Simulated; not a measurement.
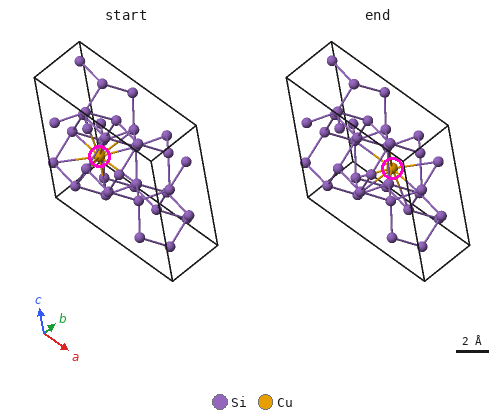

The two relaxed end points of a path for a defect cell of composition CuSi₃₂ (33 atoms in the cell). A ball-and-stick model of the reduced simulation cell (origin moved), seen slightly off an axis. The moving atom is ringed, with any periodic copies. Lengths and directions refer to the drawn axes. Bonds to atoms that aren't drawn are left out.

The calculation used an electronic-structure code, DFT PBE, scalar-relativistic, plane waves, PAW.

Set-up: plane-wave cutoff 420 eV; k-point mesh 2 × 2 × 2; Gaussian smearing 0.02 eV; 5 movable images; climbing image.

Q: Predict the minimum-energy path and its barrier.

A: The barrier is about 0.124 eV in both directions, with image 3 at the top; the ends have the same energy. The Cu atom travels furthest, 3.21 Å from end to end, along [1 1 0], on a straight line. At the highest image its nearest neighbour (Si) is 2.35 Å away, against 2.54 Å at the start, and the surrounding atoms stand up to 0.09 Å off the mean of their end positions. The band is converged.

Energies of the converged images:

```tsv
image	path (Å)	E (eV)
0	0.00	0.000
1	0.54	0.027
2	1.09	0.073
3	1.63	0.124
4	2.18	0.073
5	2.72	0.027
6	3.26	0.000
```

The geometry at the top of the path:

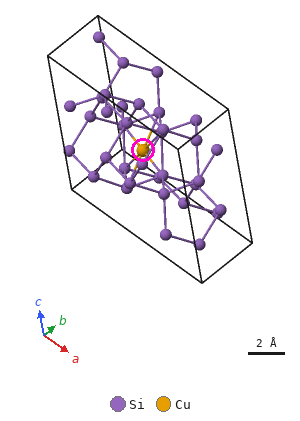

A run of the PBE path search behind this (33 atoms in its input) took 5.4 min on 4 threads of Arm Neoverse V2, with a peak memory of 3.1 GiB. Command: `dft run input.yaml --threads 4 --pin off --max-ram 10240MiB --backend cpu --events-out ev --progress --plain --runs-dir out`. The host was shared, so the time is rough. The program was a development build.
